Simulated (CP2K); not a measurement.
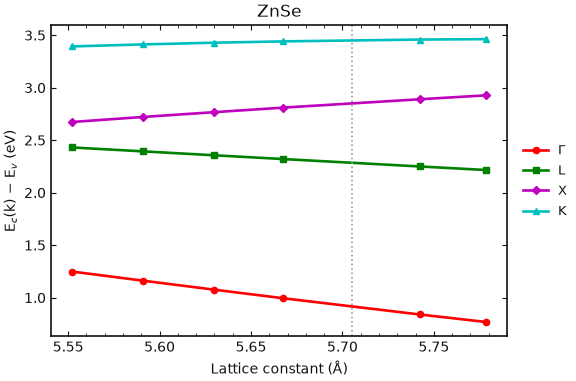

Lowest conduction level at each named k point, counted from the valence-band top at Γ. One run is left out (dotted line).

System: zincblende ZnSe, space group F-43m (No. 216), 2 atoms in the primitive cell. The cell is scaled uniformly. Level of theory: LDA, GTH_POTENTIALS Se GTH-PADE-q6, Zn GTH-PADE-q12; TZVP-MOLOPT-PBE-GTH basis, no spin polarisation, no spin-orbit coupling, 8×8×8 k mesh, Fermi-Dirac smearing of 0.1 eV; code CP2K 2026.2.

| cell | Γ (eV) | L (eV) | X (eV) | K (eV) |
| --- | --- | --- | --- | --- |
| a = 5.552 Å | 1.25 | 2.43 | 2.67 | 3.39 |
| a = 5.591 Å | 1.16 | 2.39 | 2.72 | 3.41 |
| a = 5.630 Å | 1.08 | 2.36 | 2.77 | 3.43 |
| a = 5.668 Å | 0.99 | 2.32 | 2.81 | 3.44 |
| a = 5.742 Å | 0.84 | 2.25 | 2.89 | 3.46 |
| a = 5.779 Å | 0.77 | 2.22 | 2.93 | 3.46 |

What does the missing run, at a = 5.705 Å, give?

Fits through the other points against the logarithm of the volume give 0.92 eV at Γ, 2.28 eV at L, 2.85 eV at X and 3.45 eV at K (straight lines). The run itself gives 0.92, 2.28, 2.85 and 3.45 eV, within 0.01 eV of the estimates.

What are the deformation potentials dE/d ln V?

Straight lines against ln V have slopes of −4.0 eV at Γ, −1.8 eV at L, +2.1 eV at X and +0.6 eV at K.

The basis of atomic orbitals isn't converged, which shifts gaps and empty levels. Spin-orbit coupling is left out, which matters for Se. LDA, GGA and most meta-GGA functionals understate gaps.

Timing: 7 timed runs behind this (LDA single point; inputs of 2 atoms) took 25 to 34 s of wall time each (median 26 s), on 2 threads of Arm Neoverse V2. Launch command: `OMP_NUM_THREADS=2 cp2k.psmp -i znse_eos.inp -o znse_eos.out`. The hosts were shared with other jobs, which can slow a run.
